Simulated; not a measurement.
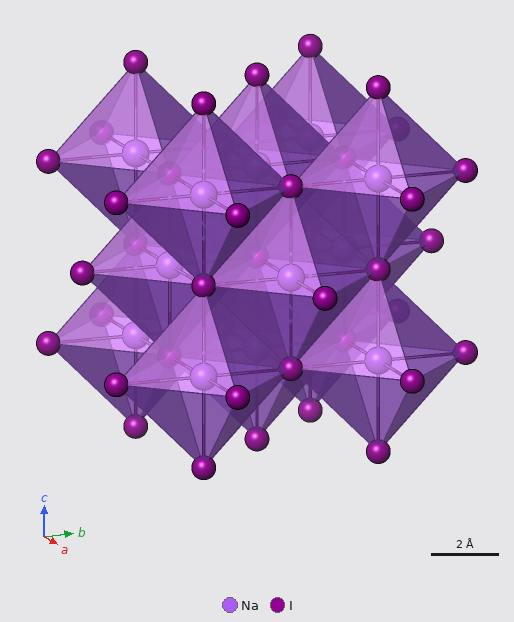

*The structure as given in the input (polyhedral view of the cell 4 times as large as that of the calculation, set on its symmetry axes, seen slightly off an axis; polyhedra are completed across the faces of the cell).*

## Elastic-constant calculation of NaI

The run: elastic-constant calculation of NaI (Fm-3m, 2 atoms in the cell). Method and program: DFT, PBEsol, PAW with the program's default frozen-core files, scalar-relativistic; elastic constants from stresses of strained cells, no spin polarisation.

The structure derives from an entry of the Crystallography Open Database. It belongs to a series of runs on one base structure; here: under 15 GPa.

The program's output:
```
Engine: dft, x86_64-unknown-linux-gnu
Pseudopotentials: kind: paw
Pseudopotential: Na, paw, valence charge 9, recommended cutoff 420 eV (normal), Na.paw
Pseudopotential: I, paw, valence charge 17, recommended cutoff 420 eV (normal), I.paw
Functional definition: PBEsol
  exchange = pbesol_x
  correlation = pbesol_c
Crystal: 2 atoms, lattice volume = 45.492 Å³
Basis set: ecut = 420 eV, 893 PW (Γ), exchange–correlation on 54×54×54 points (8 copies of the dense FFT grid, shifted against one another)
Bands: 17, of which v1, the nominal top of the filled ones, is band 13 counted from 1 (12 counted from 0)
Symmetry: 48 space group operations
Space group: Fm-3m (ITA 225), of the structure as read, at distance tolerance 3.6e-5 Å
k-points: 29 of 512
Non-local potential: Na, projectors of the file, l = 0: 3, l = 1: 2, l = 2: 1
Non-local potential: I, projectors of the file, l = 0: 2, l = 1: 2, l = 2: 2, l = 3: 2
PAW form: soft (Blöchl's): semilocal exchange-correlation on the pseudo side does not see the compensation charge
PAW frozen core: Na, regenerated for the run's functional, and the local potential with it (the file was generated under x = pbe(κ = 0.804, μ = 0.2195149727645171), c = pbe(β = 0.06672455060314922))
PAW frozen core: I, regenerated for the run's functional, and the local potential with it (the file was generated under x = pbe(κ = 0.804, μ = 0.2195149727645171), c = pbe(β = 0.06672455060314922))
PAW one-centre angular grid: Na, 110 points (default); XC on 64 Gauss nodes
PAW one-centre angular grid: I, 590 points (default); XC on 64 Gauss nodes
Initial density: superposition of atomic densities (neutral atoms: chi_scale 0, normalization atom), corrected by the library's trained network
Initial wavefunctions: pseudopotential atomic-orbital guess
Functional: x = pbesol(κ = 0.804, μ = 0.12345679012345678), c = pbesol(β = 0.046)
SCF iter   1: F=—  HF=-8910.020757 eV  |F-HF|=—  |Δ(HF+E_count)|=         —  Δρ=3.11e-3  dr2=2.89e-3  ethr=1.77e-3  ⟨swp⟩=5.0  Hψ=2234  notcnv=0  defer=52
preconditioner: auto → none  [insulator: Δε(μ)=4.284 eV  Ē_g=12.115 eV  n_scr=14 (ndim 8)  ℏωp=15.6 eV  f_vac=0.001  ε∞_Penn≈2.7]
SCF iter   2: F=—  HF=-8910.018368 eV  |F-HF|=—  |Δ(HF+E_count)|=   2.39e-3  Δρ=1.20e-3  dr2=5.16e-4  ethr=1.11e-5  ⟨swp⟩=2.0  Hψ=1166  notcnv=0  defer=52
SCF iter   3: F=—  HF=-8910.018395 eV  |F-HF|=—  |Δ(HF+E_count)|=   2.73e-5  Δρ=3.13e-4  dr2=4.93e-5  ethr=1.99e-6  ⟨swp⟩=2.7  Hψ=896  notcnv=0  defer=52
SCF iter   4: F=—  HF=-8910.018358 eV  |F-HF|=—  |Δ(HF+E_count)|=   3.74e-5  Δρ=1.16e-4  dr2=2.84e-6  ethr=1.90e-7  ⟨swp⟩=2.0  Hψ=855  notcnv=0  defer=52
SCF iter   5: F=—  HF=-8910.018360 eV  |F-HF|=—  |Δ(HF+E_count)|=   2.07e-6  Δρ=3.25e-5  dr2=5.11e-7  ethr=1.09e-8  ⟨swp⟩=2.2  Hψ=602  notcnv=0  defer=52
SCF iter   6: F=—  HF=-8910.018360 eV  |F-HF|=—  |Δ(HF+E_count)|=   1.48e-8  Δρ=5.34e-6  dr2=1.99e-8  ethr=1.96e-9  ⟨swp⟩=2.0  Hψ=609  notcnv=0  defer=52
SCF iter   7: F=—  HF=-8910.018360 eV  |F-HF|=—  |Δ(HF+E_count)|=   4.69e-9  Δρ=5.05e-7  dr2=5.31e-11  ethr=7.65e-11  ⟨swp⟩=2.2  Hψ=800  notcnv=0  defer=52
SCF iter   8: F=—  HF=-8910.018360 eV  |F-HF|=—  |Δ(HF+E_count)|=  3.27e-11  Δρ=4.30e-8  dr2=1.18e-12  ethr=2.04e-13 (applied; sched 1.00e-12)  ⟨swp⟩=2.0  Hψ=870  notcnv=0  defer=52
SCF iter   9: F=-8910.018360 eV  HF=-8910.018360 eV  |F-HF|=1.82e-12  |Δ(HF+E_count)|=  3.64e-12  Δρ=6.72e-9  dr2=2.81e-14  ethr=1.00e-12  ⟨swp⟩=8.8  Hψ=2506  notcnv=0
SCF 1 converged in 9 iterations: F = -8910.018360 eV  dr2 = 2.81e-14
  greatest PAW one-centre occupation: 0.999 electrons in one spin orbital (limit 2), on the Na atom at site 0 (counted from 0), in its partial waves of l = 0
Crystal: 2 atoms, lattice volume = 45.265 Å³
Symmetry: 16 space group operations
k-points: 59 of 512
Initial density: handed on by an earlier stage of this run
Initial wavefunctions: those handed on with the density
iter 1 solved again at ethr=5.00e-8 eV; its pass at ethr=3.10e-3 eV (dr2=1.30e-5 eV) is discarded
SCF iter   1: F=—  HF=-8909.996499 eV  |F-HF|=—  |Δ(HF+E_count)|=         —  Δρ=2.66e-4  dr2=3.22e-5  ethr=5.00e-8  ⟨swp⟩=3.0  Hψ=6015  notcnv=0  defer=116
eigensolver tolerance schedule calibrated: the retry pair's looser diagonalisation under-reported the residual by θ = 0.60 (0.12/decade); ethr = c·dr2/N_el runs at the constant in force after the calibration composes with the one it found (an armed cap, an earlier calibration), c = 6.5e-2
preconditioner: auto → none  [insulator: Δε(μ)=4.271 eV  Ē_g=12.147 eV  n_scr=14 (ndim 8)  ℏωp=15.6 eV  f_vac=0.000  ε∞_Penn≈2.7]
SCF iter   2: F=—  HF=-8909.996473 eV  |F-HF|=—  |Δ(HF+E_count)|=   2.60e-5  Δρ=1.04e-4  dr2=3.68e-6  ethr=5.00e-8  ⟨swp⟩=2.0  Hψ=1770  notcnv=0  defer=99
SCF iter   3: F=—  HF=-8909.996470 eV  |F-HF|=—  |Δ(HF+E_count)|=   2.13e-6  Δρ=2.52e-5  dr2=1.47e-7  ethr=9.17e-9  ⟨swp⟩=2.0  Hψ=1239  notcnv=0  defer=92
SCF iter   4: F=—  HF=-8909.996470 eV  |F-HF|=—  |Δ(HF+E_count)|=   2.36e-8  Δρ=4.90e-6  dr2=6.04e-9  ethr=3.67e-10  ⟨swp⟩=2.1  Hψ=1436  notcnv=0  defer=92
SCF iter   5: F=—  HF=-8909.996470 eV  |F-HF|=—  |Δ(HF+E_count)|=  6.71e-10  Δρ=6.82e-7  dr2=1.33e-10  ethr=1.50e-11  ⟨swp⟩=2.1  Hψ=1728  notcnv=0  defer=92
SCF iter   6: F=—  HF=-8909.996470 eV  |F-HF|=—  |Δ(HF+E_count)|=  3.46e-11  Δρ=1.83e-7  dr2=6.18e-12  ethr=3.32e-13 (applied; sched 1.00e-12)  ⟨swp⟩=2.0  Hψ=1770  notcnv=0  defer=92
SCF iter   7: F=-8909.996470 eV  HF=-8909.996470 eV  |F-HF|=3.64e-12  |Δ(HF+E_count)|=  1.82e-12  Δρ=1.04e-8  dr2=2.87e-14  ethr=1.00e-12  ⟨swp⟩=3.1  Hψ=4167  notcnv=0
SCF 2 converged in 7 iterations: F = -8909.996470 eV  dr2 = 2.87e-14
Crystal: 2 atoms, lattice volume = 45.720 Å³
iter 1 solved again at ethr=6.52e-9 eV; its pass at ethr=3.10e-3 eV (dr2=1.70e-6 eV) is discarded
SCF iter   1: F=—  HF=-8910.038641 eV  |F-HF|=—  |Δ(HF+E_count)|=         —  Δρ=4.14e-4  dr2=1.70e-6  ethr=6.52e-9  ⟨swp⟩=1.9  Hψ=4653  notcnv=0  defer=80
preconditioner: auto → none  [insulator: Δε(μ)=4.320 eV  Ē_g=12.105 eV  n_scr=14 (ndim 8)  ℏωp=15.5 eV  f_vac=0.000  ε∞_Penn≈2.6]
SCF iter   2: F=—  HF=-8910.038943 eV  |F-HF|=—  |Δ(HF+E_count)|=   3.02e-4  Δρ=2.07e-4  dr2=4.15e-7  ethr=6.52e-9  ⟨swp⟩=2.0  Hψ=1177  notcnv=0  defer=81
SCF iter   3: F=—  HF=-8910.039031 eV  |F-HF|=—  |Δ(HF+E_count)|=   8.81e-5  Δρ=1.46e-5  dr2=2.45e-8  ethr=1.60e-9  ⟨swp⟩=2.0  Hψ=1282  notcnv=0  defer=86
SCF iter   4: F=—  HF=-8910.039031 eV  |F-HF|=—  |Δ(HF+E_count)|=   3.55e-7  Δρ=8.18e-7  dr2=2.32e-10  ethr=9.43e-11  ⟨swp⟩=2.8  Hψ=1696  notcnv=0  defer=85
SCF iter   5: F=—  HF=-8910.039031 eV  |F-HF|=—  |Δ(HF+E_count)|=  5.33e-10  Δρ=1.94e-7  dr2=7.79e-12  ethr=8.92e-13 (applied; sched 1.00e-12)  ⟨swp⟩=2.2  Hψ=1411  notcnv=0  defer=85
SCF iter   6: F=—  HF=-8910.039031 eV  |F-HF|=—  |Δ(HF+E_count)|=  1.27e-11  Δρ=4.62e-8  dr2=3.56e-13  ethr=2.99e-14 (applied; sched 1.00e-12)  ⟨swp⟩=2.0  Hψ=1770  notcnv=0  defer=85
SCF iter   7: F=-8910.039031 eV  HF=-8910.039031 eV  |F-HF|=0.00e0  |Δ(HF+E_count)|=  3.64e-12  Δρ=7.88e-9  dr2=2.95e-14  ethr=1.00e-12  ⟨swp⟩=4.5  Hψ=3587  notcnv=0
SCF 3 converged in 7 iterations: F = -8910.039031 eV  dr2 = 2.95e-14
Symmetry: 8 space group operations
k-points: 95 of 512
iter 1 solved again at ethr=2.51e-8 eV; its pass at ethr=3.10e-3 eV (dr2=6.52e-6 eV) is discarded
SCF iter   1: F=—  HF=-8910.018218 eV  |F-HF|=—  |Δ(HF+E_count)|=         —  Δρ=2.68e-4  dr2=3.06e-6  ethr=2.51e-8  ⟨swp⟩=3.0  Hψ=9679  notcnv=0  defer=186
preconditioner: auto → none  [insulator: Δε(μ)=4.285 eV  Ē_g=12.127 eV  n_scr=14 (ndim 8)  ℏωp=15.6 eV  f_vac=0.000  ε∞_Penn≈2.6]
SCF iter   2: F=—  HF=-8910.018278 eV  |F-HF|=—  |Δ(HF+E_count)|=   6.07e-5  Δρ=1.33e-4  dr2=7.17e-7  ethr=1.18e-8  ⟨swp⟩=1.1  Hψ=1622  notcnv=0  defer=121
SCF iter   3: F=—  HF=-8910.018301 eV  |F-HF|=—  |Δ(HF+E_count)|=   2.30e-5  Δρ=4.29e-6  dr2=4.17e-9  ethr=2.76e-9  ⟨swp⟩=2.0  Hψ=1845  notcnv=0  defer=101
SCF iter   4: F=—  HF=-8910.018301 eV  |F-HF|=—  |Δ(HF+E_count)|=   1.77e-8  Δρ=9.06e-7  dr2=3.98e-10  ethr=1.60e-11  ⟨swp⟩=2.0  Hψ=2844  notcnv=0  defer=101
SCF iter   5: F=—  HF=-8910.018301 eV  |F-HF|=—  |Δ(HF+E_count)|=  1.00e-10  Δρ=1.92e-7  dr2=5.37e-12  ethr=1.53e-12  ⟨swp⟩=2.0  Hψ=2755  notcnv=0  defer=101
SCF iter   6: F=—  HF=-8910.018301 eV  |F-HF|=—  |Δ(HF+E_count)|=  2.18e-11  Δρ=3.69e-8  dr2=2.63e-13  ethr=2.07e-14 (applied; sched 1.00e-12)  ⟨swp⟩=2.0  Hψ=2849  notcnv=0  defer=101
SCF iter   7: F=-8910.018301 eV  HF=-8910.018301 eV  |F-HF|=1.82e-12  |Δ(HF+E_count)|=  3.64e-12  Δρ=6.20e-9  dr2=8.30e-15  ethr=1.00e-12  ⟨swp⟩=4.0  Hψ=5700  notcnv=0
SCF 4 converged in 7 iterations: F = -8910.018301 eV  dr2 = 8.30e-15
iter 1 solved again at ethr=2.04e-9 eV; its pass at ethr=3.10e-3 eV (dr2=5.30e-7 eV) is discarded
SCF iter   1: F=—  HF=-8910.018213 eV  |F-HF|=—  |Δ(HF+E_count)|=         —  Δρ=2.37e-4  dr2=5.30e-7  ethr=2.04e-9  ⟨swp⟩=1.7  Hψ=7406  notcnv=0  defer=108
preconditioner: auto → none  [insulator: Δε(μ)=4.286 eV  Ē_g=12.127 eV  n_scr=14 (ndim 8)  ℏωp=15.6 eV  f_vac=0.000  ε∞_Penn≈2.6]
SCF iter   2: F=—  HF=-8910.018277 eV  |F-HF|=—  |Δ(HF+E_count)|=   6.36e-5  Δρ=1.18e-4  dr2=1.32e-7  ethr=2.04e-9  ⟨swp⟩=2.0  Hψ=1818  notcnv=0  defer=108
SCF iter   3: F=—  HF=-8910.018301 eV  |F-HF|=—  |Δ(HF+E_count)|=   2.48e-5  Δρ=3.36e-6  dr2=4.23e-9  ethr=5.09e-10  ⟨swp⟩=2.0  Hψ=2014  notcnv=0  defer=109
SCF iter   4: F=—  HF=-8910.018301 eV  |F-HF|=—  |Δ(HF+E_count)|=   7.70e-9  Δρ=3.45e-7  dr2=4.99e-11  ethr=1.63e-11  ⟨swp⟩=2.9  Hψ=2712  notcnv=0  defer=109
SCF iter   5: F=—  HF=-8910.018301 eV  |F-HF|=—  |Δ(HF+E_count)|=  3.27e-11  Δρ=9.94e-8  dr2=1.64e-12  ethr=1.92e-13 (applied; sched 1.00e-12)  ⟨swp⟩=2.2  Hψ=2253  notcnv=0  defer=109
SCF iter   6: F=—  HF=-8910.018301 eV  |F-HF|=—  |Δ(HF+E_count)|=  3.64e-12  Δρ=2.49e-8  dr2=1.28e-13  ethr=1.00e-12  ⟨swp⟩=5.0  Hψ=6347  notcnv=0
SCF iter   7: F=-8910.018301 eV  HF=-8910.018301 eV  |F-HF|=1.82e-12  |Δ(HF+E_count)|=  5.46e-12  Δρ=4.47e-9  dr2=9.96e-15  ethr=1.00e-12  ⟨swp⟩=4.0  Hψ=5093  notcnv=0
SCF 5 converged in 7 iterations: F = -8910.018301 eV  dr2 = 9.96e-15
SCF converged after 9 iterations
Free energy (F): -8910.018360 eV
Harris-Foulkes:  -8910.018360 eV  (|F-HF|=1.82e-12)
Internal energy: -8910.018360 eV  (E = F + TS)
E sigma→0 (E₀):  -8910.018360 eV
Fermi energy:    7.638276 eV
--- Per-component energies (eV) ---
  E_band       = -507.234004
  E_kinetic    = 315.420483
  E_local      = -2820.582503  (includes V_loc(G=0)·N_el)
  E_nonlocal   = 28.784052
  E_hartree    = 1304.130131
  E_xc         = -168.229957
  E_vxc        = -181.690094  (∫ρ·V_xc dr)
  E_paw        = -4990.985056  (= ΣΔE_a)
  E_vpaw       = -457.426190  (= ΣTr[D̂ρ^β])
  E_aug_tail   = -0.000005  (compensation charges beyond the density's cutoff)
  E_ewald      = -2579.022341
  E_core_change = 0.466836  (= ΣΔE_core)
  E_smearing   = -0.000000  (= −TS)
  E_closure    = 0.000000  (closes the sum)
  Σ components = -8910.018360   (vs F -8910.018360, Δ=0.00e0)
--- Forces (eV/Å), atoms counted from 1 ---
  atom   1  Na    -0.00000000     0.00000000    -0.00000000
  atom   2  I      0.00000000     0.00000000    -0.00000000
  max |Σ_I F_I| component: 4.54e-29 eV/Å
--- Stress (GPa, compression-positive) ---
       14.983808       0.000000       0.000000
       -0.000000      14.983808       0.000000
       -0.000000      -0.000000      14.983808
  P = ⅓ Tr σ = 14.9838 GPa (149.838 kbar)
--- Band table (eV; the first three rows and the last of 29) ---
  k-point 0: bands = ["-42.5598", "-36.0369", "-36.0369", "-36.0262", "-36.0262", "-36.0262", "-14.6680", "-14.6680", "-14.6680", "-4.9797", "7.6383", "7.6383", "7.6383", "12.6583", "15.2639", "15.2639", "15.2639"]
  k-point 1: bands = ["-42.5596", "-36.0369", "-36.0369", "-36.0261", "-36.0260", "-36.0260", "-14.6742", "-14.6681", "-14.6681", "-4.8605", "6.7757", "7.5256", "7.5256", "13.2600", "14.9939", "15.5334", "15.5334"]
  k-point 2: bands = ["-42.5593", "-36.0369", "-36.0369", "-36.0259", "-36.0257", "-36.0257", "-14.6889", "-14.6683", "-14.6683", "-4.5472", "5.2447", "7.2770", "7.2770", "13.1080", "15.6963", "15.6963", "16.3729"]
  k-point 28: bands = ["-42.5587", "-36.0367", "-36.0364", "-36.0255", "-36.0255", "-36.0241", "-14.6873", "-14.6873", "-14.6808", "-3.7821", "4.8140", "4.8140", "5.7196", "14.3430", "15.3095", "15.3095", "16.4185"]
--- Elastic constants: 2 strain directions × 2 members + reference (group order 48) ---
  dense FFT box of the reference and of every strained cell: 27×27×27
  strains applied: 11, 23; error gains: componentwise 1.00 (the most a stress slope's error grows in a printed constant), spectral 1.73 (1 for all six strains in a standard setting)
  C = ∂σ_k/∂η_j (tension-positive GPa; Voigt order 11 22 33 23 13 12):
       171.961     28.662     28.662     -0.000      0.000     -0.000
        28.662    171.961     28.662     -0.000     -0.000      0.000
        28.662     28.662    171.961     -0.000      0.000     -0.000
        -0.000      0.000      0.000      9.180      0.000     -0.000
        -0.000      0.000      0.000     -0.000      9.180      0.000
         0.000     -0.000     -0.000     -0.000     -0.000      9.180
  reference stress σ⁰ (GPa):    -14.984    -14.984    -14.984      0.000      0.000     -0.000
  C* (energy form; C + prestress term) asymmetry max|C*_kj − C*_jk| = 1.243e-14 GPa — a small one proves nothing (zero by symmetry where the batch's group is 432, −43m or m−3m); a large one is finite-difference/SCF noise where every solve meets its electron count
  moduli (Voigt/Reuss/Hill, GPa): K = 76.43/76.43/76.43   G = 34.17/14.10/24.13   E = 65.50   ν = 0.357
  mechanically stable: yes (min eigenvalue of sym C = 9.18 GPa)
  strain η (Voigt 11):  stress-route row diagonal C_11 = 171.96 GPa, energy-path curvature d²(F+E_count+ΔE)/dδ²/Ω₀ = 172.10 GPa
         δ    σ_11 (GPa)             F (eV)   n_scf  n_hpsi   n_pw
    -5.000e-3     -15.8637       -8909.9964705       7   19061    903   relax 0 steps, max|allowed force component| 6.36e-30 eV/Å
     5.000e-3     -14.1441       -8910.0390313       7   16516    910   relax 0 steps, max|allowed force component| 1.53e-30 eV/Å
  strain η (Voigt 23):  stress-route row diagonal C_44 = 9.18 GPa, energy-path curvature d²(F+E_count+ΔE)/dδ²/Ω₀ = 16.83 GPa
         δ    σ_23 (GPa)             F (eV)   n_scf  n_hpsi   n_pw
    -5.000e-3      -0.0459       -8910.0183014       7   28798    907   relax 0 steps, max|allowed force component| 6.27e-29 eV/Å
     5.000e-3       0.0459       -8910.0183014       7   29153    907   relax 0 steps, max|allowed force component| 7.10e-30 eV/Å
```

File elastic.tsv:
```
# convention: tension-positive GPa; Voigt order 11 22 33 23 13 12; engineering shear strains; stresses and constants hold the Pulay correction, whose part of sigma0, of c and of each member's stress the lines and columns named pulay_correction_..._gpa give (of
# sigma0_gpa = -1.4983807574e1 -1.4983807574e1 -1.4983807574e1 4.6322223661e-17 4.6322223661e-17 -2.3161111831e-17
# pulay_correction_sigma0_gpa = -2.1885488390e-2 -2.1885488390e-2 -2.1885488390e-2 7.0682103975e-21 -0.0000000000e0 -0.0000000000e0
# c_energy_asymmetry_gpa = 1.2434497876e-14
# group_order = 48
# error_gain_componentwise = 1.0000000000e0	error_gain_spectral = 1.7320508076e0
# k_voigt_gpa = 7.6428359825e1	k_reuss_gpa = 7.6428359825e1	k_hill_gpa = 7.6428359825e1
# g_voigt_gpa = 3.4167955677e1	g_reuss_gpa = 1.4096421133e1	g_hill_gpa = 2.4132188405e1
# youngs_gpa = 6.5502451147e1	poisson = 3.5715936838e-1
# min_eigenvalue_gpa = 9.1803123925e0	stable = true
# k	c_k1_gpa	c_k2_gpa	c_k3_gpa	c_k4_gpa	c_k5_gpa	c_k6_gpa	c_energy_k1_gpa	c_energy_k2_gpa	c_energy_k3_gpa	c_energy_k4_gpa	c_energy_k5_gpa	c_energy_k6_gpa	pulay_correction_c_k1_gpa	pulay_correction_c_k2_gpa	pulay_correction_c_k3_gpa	pulay_correction_c_k4_gpa	pu
```

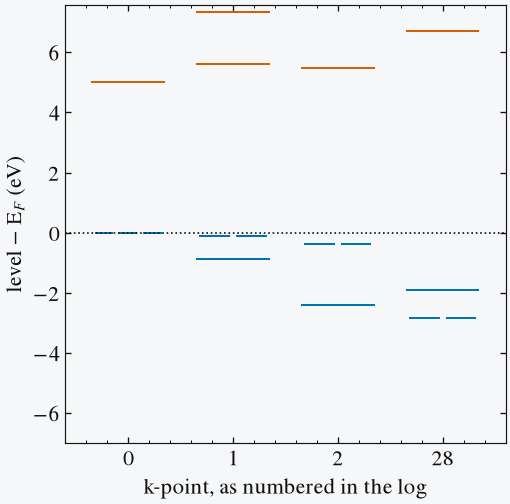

*Kohn–Sham levels near the Fermi level (dotted) at the few k-points that the log prints; levels within 0.02 eV of each other stand side by side.*

Among these points the highest filled and lowest empty levels are 5.02 eV apart; the gap on the full mesh, 4.31 eV, has an edge at a point that isn't printed.

This output came from the following input.

Input:
```yaml
crystal:
  lattice:
    - [0.0, 2.83336286199, 2.83336286199]
    - [2.83336286199, 0.0, 2.83336286199]
    - [2.83336286199, 2.83336286199, 0.0]
  atoms:
    - { symbol: Na, position: [0.0, 0.0, 0.0] }
    - { symbol: I, position: [0.5, 0.5, 0.5] }
kpoints:
  mp_grid: { grid: [8, 8, 8] }
scf:
  occupations: { method: fixed }
hamiltonian:
  xc: pbesol
  pseudopotentials: { kind: paw }
elastic:
  mode: relaxed_ion
  stencil: two_point
  amplitude: 0.005
```

Run as:
```bash
dft run input.yaml --threads 1 --pin off --max-ram 3072MiB --backend cpu --events-out ev --progress --plain --runs-dir out
```

Summary:

- outcome: converged
- space group (tolerance 0.01 Å): Fm-3m (225)
- electrons treated: 26
- free energy: −8910.0184 eV
- Fermi energy: 7.638 eV
- gap on the k-point mesh: 4.31 eV
- pressure: 14.98 GPa
- largest force (length of the vector): under 0.001 eV/Å
- hardware: 1 thread of Intel Xeon (Sapphire Rapids), 64 GiB of memory available, shared host
- wall time: 11 s
- peak memory: 0.4 GiB

The cell is under a pressure of 15.0 GPa at this level, so it is not at its volume of zero pressure.
